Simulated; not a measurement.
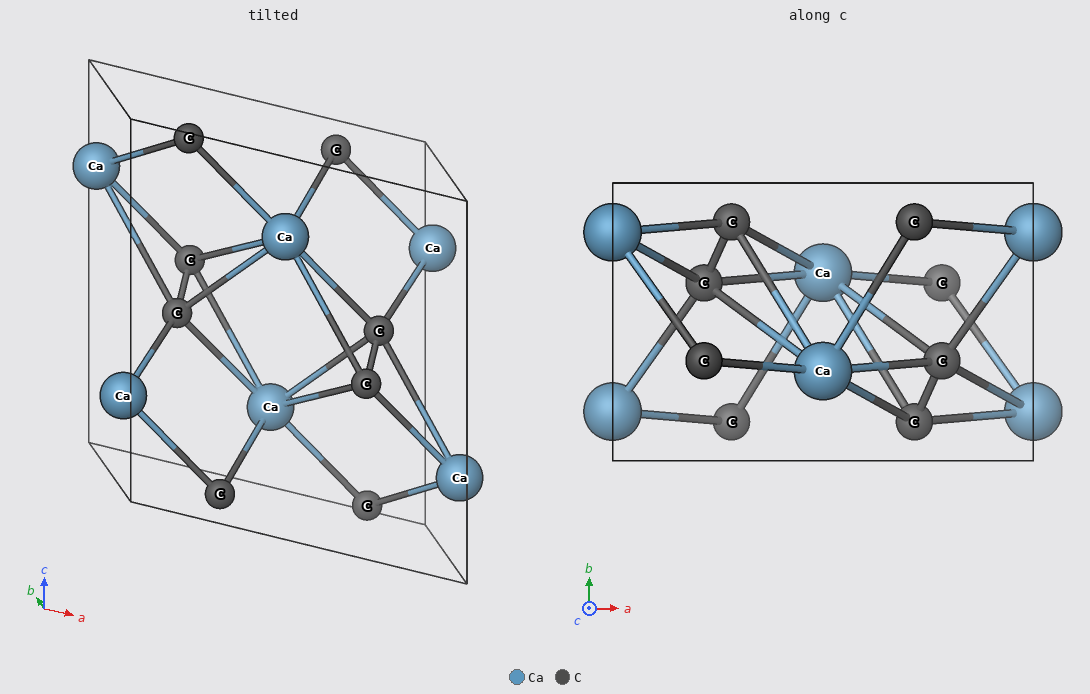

We look at a ball-and-stick model of the crystal slightly off an axis and along the c axis. The lines enclose the conventional unit cell; boundary atoms appear with their images.

CaC₂, space group C2/c (No. 15), a = 6.593 Å, b = 4.168 Å, c = 7.330 Å, α = 90.00°, β = 106.73°, γ = 90.00°. The initial geometry was a structure listed in the Materials Project. Earlier steps of the study, as a rule a relaxation of our own, may have changed the cell and positions, so they can lie some per cent off the listed ones. The program was used for an electronic-structure calculation on it.

This one geometry was computed with an electronic-structure code (DFT, plane waves, PAW) at three levels of theory: r2SCAN, HSE06 and PBE. It was relaxed beforehand with r2SCAN.

Q: How does the band gap change with the level of theory?

A: PBE: a gap of 1.96 eV, indirect; r2SCAN: a gap of 2.31 eV, indirect; HSE06: a gap of 3.28 eV, indirect.

Q: Collect the results in a table.

A:
| level | cutoff (eV) | k-mesh of the run's cell | gap (eV) | pressure (GPa) |
| --- | --- | --- | --- | --- |
| r2SCAN | 500 | 8×8×4 | 2.31 | 0.0 |
| HSE06 | 420 | 4×4×2 | 3.28 | -0.1 |
| PBE | 420 | 8×8×4 | 1.96 | 1.4 |

Gaps are taken on the k-mesh, the band path or extra points of each run.

Wall-clock times with 6 atoms in the input: PBE single point, 3.5 s; r2SCAN single point, 8.6 s; HSE06 single point, 34 s. They ran on 4 threads of Arm Neoverse V1. Launch command: `dft run input.yaml --threads 4 --pin off --max-ram 4608MiB --backend cpu --events-out ev --progress --plain --runs-dir out`. This isn't a like-for-like benchmark. The hosts were shared with other jobs. The program was a development build.
